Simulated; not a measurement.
**From VRu to VFe**

System: VRu (Pm-3m, 2 atoms in the cell).
Method of run A: DFT PBE, scalar-relativistic, plane waves, PAW, spin-polarised.
System of run B: VFe (Pm-3m, 2 atoms in the cell).

On run A: The structure was made by swapping elements on the sites of another compound; it need not be a known phase. On run B: The structure was made by swapping elements on the sites of another compound; it need not be a known phase. It belongs to a series of runs on one base structure; here: Mn -> Fe on all its sites, cell and atoms relaxed. Text and figures count atoms from 1; the logs count them from 0 in places.

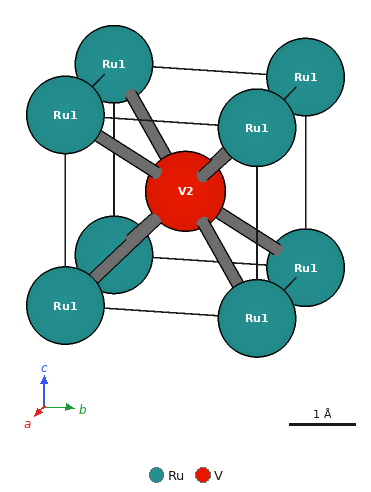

The structure as given in the input (ball-and-stick view of the cell of the calculation, seen slightly off an axis; atoms are numbered from 1 in the order of the input).

### Input file, run A
```yaml
crystal:
  lattice:
    - [3.0041321753, 0.0, 0.0]
    - [0.0, 3.0041321753, 0.0]
    - [0.0, 0.0, 3.0041321753]
  atoms:
    - { symbol: Ru, position: [0.0, 0.0, 0.0] }
    - { symbol: V, position: [0.5, 0.5, 0.5], spin: 0.31 }
basis:
  ecutwfc: 420
kpoints:
  mp_grid: { grid: [14, 14, 14] }
hamiltonian:
  xc: pbe
scf:
  occupations: { method: gaussian, width: 0.1 }
output:
  forces: true
  stress: true
  eigenvalues: true
  populations: true
magnetization:
  spin_polarized: true
relax:
  adjacent_minimum: "off"
  f_tol: 0.01
  max_steps: 60
  cell: { stress_tol: 0.1 }
```

Command:
```bash
dft run input.yaml --threads 1 --pin off --max-ram 1331MiB --backend cpu --events-out ev --progress --plain --runs-dir out
```

Hardware: 1 thread of an x86-64 CPU, shared host.

### Output, shortened to warnings, some set-up lines, iterations and results (run A)
```
Basis set: ecut = 420 eV, 515 PW (Γ), exchange–correlation on 48×48×48 points (8 copies of the dense FFT grid, shifted against one another)
Symmetry: 48 space group operations
k-points: 120 of 2744
Initial density: superposition of atomic densities (chi_scale 0.1, normalization cell)
[...]
SCF iter   1: F=—  HF=-8792.908681 eV  |F-HF|=—  |Δ(HF+E_count)|=         —  Δρ=6.50e-2 (↑6.50e-2 ↓6.26e-2)  dr2=4.41e0  dr2_m=1.99e-3  M=0.248 μB ∫|m|=0.278 μB  β_m=0.30  …
SCF iter   2: F=—  HF=-8791.955622 eV  |F-HF|=—  |Δ(HF+E_count)|=   9.53e-1  Δρ=4.03e-2 (↑4.03e-2 ↓3.90e-2)  dr2=1.67e0  dr2_m=7.41e-4  M=0.254 μB ∫|m|=0.284 μB  β_m=0.53  …
SCF iter   3: F=—  HF=-8791.517754 eV  |F-HF|=—  |Δ(HF+E_count)|=   4.38e-1  Δρ=6.80e-3 (↑6.80e-3 ↓6.10e-3)  dr2=1.81e-2  dr2_m=1.88e-4  M=0.272 μB ∫|m|=0.302 μB  β_m=0.73  …
SCF iter   4: F=—  HF=-8791.570169 eV  |F-HF|=—  |Δ(HF+E_count)|=         —  Δρ=1.17e-2 (↑5.95e-3 ↓1.17e-2)  dr2=1.06e-1  dr2_m=3.65e-3  M=0.350 μB ∫|m|=0.382 μB  β_m=0.73  …
SCF iter   5: F=—  HF=-8791.624763 eV  |F-HF|=—  |Δ(HF+E_count)|=   5.46e-2  Δρ=3.36e-2 (↑3.36e-2 ↓2.09e-2)  dr2=1.12e0  dr2_m=1.45e-2  M=0.431 μB ∫|m|=0.499 μB  β_m=0.36  …
[... 38 lines ...]
SCF iter   6: F=—  HF=-8791.560968 eV  |F-HF|=—  |Δ(HF+E_count)|=  4.37e-10  Δρ=1.79e-7 (↑1.74e-7 ↓1.79e-7)  dr2=5.21e-11  dr2_m=9.72e-14  M=0.594 μB ∫|m|=0.713 μB  β_m=0.81  …
SCF iter   7: F=—  HF=-8791.560968 eV  |F-HF|=—  |Δ(HF+E_count)|=  6.18e-11  Δρ=6.05e-8 (↑4.09e-8 ↓6.05e-8)  dr2=3.81e-12  dr2_m=5.70e-14  M=0.594 μB ∫|m|=0.713 μB  β_m=0.90  …
SCF iter   8: F=-8791.560968 eV  HF=-8791.560968 eV  |F-HF|=3.46e-11  |Δ(HF+E_count)|=  9.09e-12  Δρ=1.57e-7 (↑1.57e-7 ↓1.37e-7)  dr2=3.70e-11  dr2_m=2.82e-14  M=0.594 μB …
SCF 4 converged in 8 iterations: F = -8791.560968 eV  dr2 = 3.70e-11
relax step   4: F+E_penalty+E_count = -8791.56096751 eV  Δ(F+E_penalty+E_count) = -6.248e-5 eV  max|allowed force component| = 7.560e-30 eV/Å  Δτ_max = 0.0000 Å  P = -0.004 …
basis re-selected at this cell: Δ(F+E_penalty+E_count) = -6.248e-5 eV, ΔP = -0.002 GPa vs the last step (what re-selecting the basis moved, of the pressure what is left beyond the Pulay correction that the steps carried, after the strain that the cell walked since its last selection, with what the …
SCF converged after 8 iterations
Magnetization: 0.5942 μB (14.7971 up, 14.2029 down)
Absolute magnetization: 0.7137 μB (∫|ρ↑−ρ↓|, with the PAW one-centre terms)
Spin contamination: 0.0143 ħ² per cell (⟨S²⟩ above its minimum at these occupations)
Per-site moments (μB) at R_I (Å): [(-0.05167636286264943, 1.074539099400606), (0.5789950154334149, 1.074539099400606)]
Free energy (F): -8791.560968 eV
Harris-Foulkes:  -8791.560968 eV  (|F-HF|=3.46e-11)
Internal energy: -8791.547451 eV  (E = F + TS)
E sigma→0 (E₀):  -8791.554209 eV
Entropy (-TS):   -0.013517 eV (-6.758 meV/atom)
Fermi energy:    20.555473 eV
--- Per-component energies (eV) ---
  E_band       = -212.682858
  E_kinetic    = 850.069490
  E_local      = -2182.107410  (includes V_loc(G=0)·N_el)
  E_nonlocal   = 296.299250
  E_hartree    = 823.069055
  E_xc         = -321.322330
  E_vxc        = -405.012937  (∫ρ·V_xc dr)
  E_paw        = -4572.689838  (= ΣΔE_a)
  E_vpaw       = -418.069440  (= ΣTr[D̂ρ^β])
  E_aug_tail   = 0.000085  (compensation charges beyond the density's cutoff)
  E_ewald      = -3684.865751
  E_smearing   = -0.013517  (= −TS)
  E_closure    = 0.000000  (closes the sum)
  Σ components = -8791.560968   (vs F -8791.560968, Δ=0.00e0)
--- Forces (eV/Å), atoms counted from 1 ---
  atom   1  Ru     0.00000000     0.00000000    -0.00000000
  atom   2  V     -0.00000000    -0.00000000     0.00000000
  max |Σ_I F_I| component: 1.43e-29 eV/Å
--- Stress (GPa, compression-positive) ---
       -0.003976      -0.000000      -0.000000
       -0.000000      -0.003976      -0.000000
       -0.000000      -0.000000      -0.003976
  P = ⅓ Tr σ = -0.0040 GPa (-0.040 kbar)
--- Relaxed structure (3 steps of the walk, 3 accepted, 1 SCFs on fresh bases) ---
  F+E_penalty+E_count = -8791.56096751 eV   max|allowed force component| = 7.560e-30 eV/Å   (the final SCF, on the basis selected at the relaxed cell)
  cell:  # Å, volume = 27.2147 Å³
    - [3.007929397787723, -1.7616742004323348e-34, 2.407412430484045e-35]
    - [1.64255743954901e-35, 3.007929397787723, 0.0]
[...]
```

For run B the input was changed thus:
```diff
-    - [3.0041321753, 0.0, 0.0]
-    - [0.0, 3.0041321753, 0.0]
-    - [0.0, 0.0, 3.0041321753]
+    - [2.8778929267, 0.0, 0.0]
+    - [0.0, 2.8778929267, 0.0]
+    - [0.0, 0.0, 2.8778929267]
-    - { symbol: Ru, position: [0.0, 0.0, 0.0] }
-    - { symbol: V, position: [0.5, 0.5, 0.5], spin: 0.31 }
+    - { symbol: Fe, position: [0.0, 0.0, 0.0], spin: 1.24 }
+    - { symbol: V, position: [0.5, 0.5, 0.5], spin: -0.28 }
```

Predict how the results change.

The total energies belong to different systems, so their difference says nothing on which is more stable or more accurate. The net moment of the cell goes from 0.59 to 0.81 μB. The volume per atom goes from 13.61 to 11.95 Å³. The number of SCF iterations is the same.

### Output, shortened to warnings, some set-up lines, iterations and results (run B)
```
Basis set: ecut = 420 eV, 461 PW (Γ), exchange–correlation on 40×40×40 points (8 copies of the dense FFT grid, shifted against one another)
Symmetry: 48 space group operations
k-points: 120 of 2744
Initial density: superposition of atomic densities (chi_scale 0.1, normalization cell)
[...]
SCF iter   1: F=—  HF=-7393.841855 eV  |F-HF|=—  |Δ(HF+E_count)|=         —  Δρ=7.29e-2 (↑5.88e-2 ↓7.29e-2)  dr2=2.93e0  dr2_m=3.81e-2  M=0.841 μB ∫|m|=1.424 μB  β_m=0.30  …
SCF iter   2: F=—  HF=-7392.629756 eV  |F-HF|=—  |Δ(HF+E_count)|=    1.21e0  Δρ=3.96e-2 (↑2.70e-2 ↓3.96e-2)  dr2=8.98e-1  dr2_m=2.59e-2  M=0.834 μB ∫|m|=1.458 μB  β_m=0.42  …
SCF iter   3: F=—  HF=-7392.863236 eV  |F-HF|=—  |Δ(HF+E_count)|=   2.33e-1  Δρ=2.72e-2 (↑2.50e-2 ↓2.72e-2)  dr2=5.27e-1  dr2_m=3.07e-3  M=0.788 μB ∫|m|=1.472 μB  β_m=0.34  …
SCF iter   4: F=—  HF=-7392.876345 eV  |F-HF|=—  |Δ(HF+E_count)|=   1.31e-2  Δρ=9.00e-3 (↑8.57e-3 ↓9.00e-3)  dr2=2.24e-2  dr2_m=5.03e-3  M=0.806 μB ∫|m|=1.485 μB  β_m=0.50  …
SCF iter   5: F=—  HF=-7393.123981 eV  |F-HF|=—  |Δ(HF+E_count)|=         —  Δρ=5.60e-3 (↑5.60e-3 ↓2.84e-3)  dr2=9.18e-3  dr2_m=1.76e-3  M=0.805 μB ∫|m|=1.509 μB  β_m=0.50  …
[... 38 lines ...]
SCF iter   8: F=—  HF=-7393.174460 eV  |F-HF|=—  |Δ(HF+E_count)|=  1.09e-11  Δρ=1.22e-7 (↑1.22e-7 ↓1.93e-8)  dr2=5.16e-12  dr2_m=6.06e-13  M=0.813 μB ∫|m|=1.536 μB  β_m=0.95  …
SCF iter   9: F=—  HF=-7393.174460 eV  |F-HF|=—  |Δ(HF+E_count)|=  7.28e-12  Δρ=4.31e-8 (↑4.31e-8 ↓1.12e-8)  dr2=7.48e-13  dr2_m=5.72e-14  M=0.813 μB ∫|m|=1.536 μB  β_m=0.97  …
SCF iter  10: F=-7393.174460 eV  HF=-7393.174460 eV  |F-HF|=1.82e-11  |Δ(HF+E_count)|=  1.82e-12  Δρ=1.59e-7 (↑1.31e-7 ↓1.59e-7)  dr2=2.32e-11  dr2_m=5.13e-14  M=0.813 μB …
SCF 4 converged in 10 iterations: F = -7393.174460 eV  dr2 = 2.32e-11
relax step   4: F+E_penalty+E_count = -7393.17445989 eV  Δ(F+E_penalty+E_count) = -4.555e-5 eV  max|allowed force component| = 2.564e-30 eV/Å  Δτ_max = 0.0000 Å  P = +0.002 …
basis re-selected at this cell: Δ(F+E_penalty+E_count) = -4.555e-5 eV, ΔP = +0.001 GPa vs the last step (what re-selecting the basis moved, of the pressure what is left beyond the Pulay correction that the steps carried, after the strain that the cell walked since its last selection, with what the …
SCF converged after 10 iterations
Magnetization: 0.8135 μB (14.9067 up, 14.0933 down)
Absolute magnetization: 1.5363 μB (∫|ρ↑−ρ↓|, with the PAW one-centre terms)
Spin contamination: 0.1538 ħ² per cell (⟨S²⟩ above its minimum at these occupations)
Per-site moments (μB) at R_I (Å): [(1.1666063126342647, 1.0290254820095683), (-0.24256136725606428, 1.0290254820095683)]
Free energy (F): -7393.174460 eV
Harris-Foulkes:  -7393.174460 eV  (|F-HF|=1.82e-11)
Internal energy: -7393.161348 eV  (E = F + TS)
E sigma→0 (E₀):  -7393.167904 eV
Entropy (-TS):   -0.013111 eV (-6.556 meV/atom)
Fermi energy:    18.742633 eV
--- Per-component energies (eV) ---
  E_band       = -341.706497
  E_kinetic    = 690.521292
  E_local      = -2966.963091  (includes V_loc(G=0)·N_el)
  E_nonlocal   = 168.087529
  E_hartree    = 1289.662406
  E_xc         = -249.804834
  E_vxc        = -319.156419  (∫ρ·V_xc dr)
  E_paw        = -2476.819095  (= ΣΔE_a)
  E_vpaw       = -493.521918  (= ΣTr[D̂ρ^β])
  E_aug_tail   = 0.001165  (compensation charges beyond the density's cutoff)
  E_ewald      = -3847.846720
  E_smearing   = -0.013111  (= −TS)
  E_closure    = -0.000000  (closes the sum)
  Σ components = -7393.174460   (vs F -7393.174460, Δ=0.00e0)
--- Forces (eV/Å), atoms counted from 1 ---
  atom   1  Fe    -0.00000000    -0.00000000    -0.00000000
  atom   2  V      0.00000000    -0.00000000     0.00000000
  max |Σ_I F_I| component: 4.27e-30 eV/Å
--- Stress (GPa, compression-positive) ---
        0.001968      -0.000000       0.000000
       -0.000000       0.001968       0.000000
        0.000000       0.000000       0.001968
  P = ⅓ Tr σ = 0.0020 GPa (0.020 kbar)
--- Relaxed structure (3 steps of the walk, 3 accepted, 1 SCFs on fresh bases) ---
  F+E_penalty+E_count = -7393.17445989 eV   max|allowed force component| = 2.564e-30 eV/Å   (the final SCF, on the basis selected at the relaxed cell)
  cell:  # Å, volume = 23.9009 Å³
    - [2.88052431050283, 1.3040150665121909e-35, 2.8086478355647186e-35]
    - [1.3040150665121909e-35, 2.88052431050283, 0.0]
[...]
```

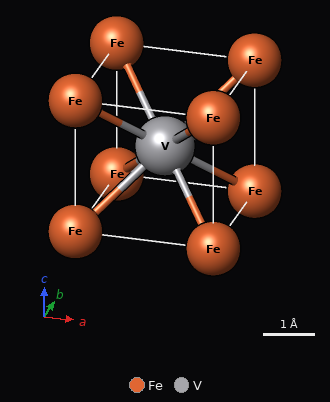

The input structure of run B (ball-and-stick view of the cell of the calculation, seen at an oblique angle).

### The two runs side by side

```csv
quantity,run A,run B
outcome,converged,converged
free energy per atom (eV),−4395.7805,−3696.5872
"energy per atom, smearing taken to zero (eV)",−4395.7771,−3696.5840
gap on the mesh (eV),0.00,0.00
net moment of the cell (μB),0.59,0.81
absolute moment of the cell (μB),0.71,1.54
pressure (GPa),0.00,0.00
volume per atom (Å³),13.61,11.95
largest force (eV/Å),0.000,0.000
SCF iterations,40,40
irreducible k-points,120,120
wall time (shared host),21 s,19 s
```
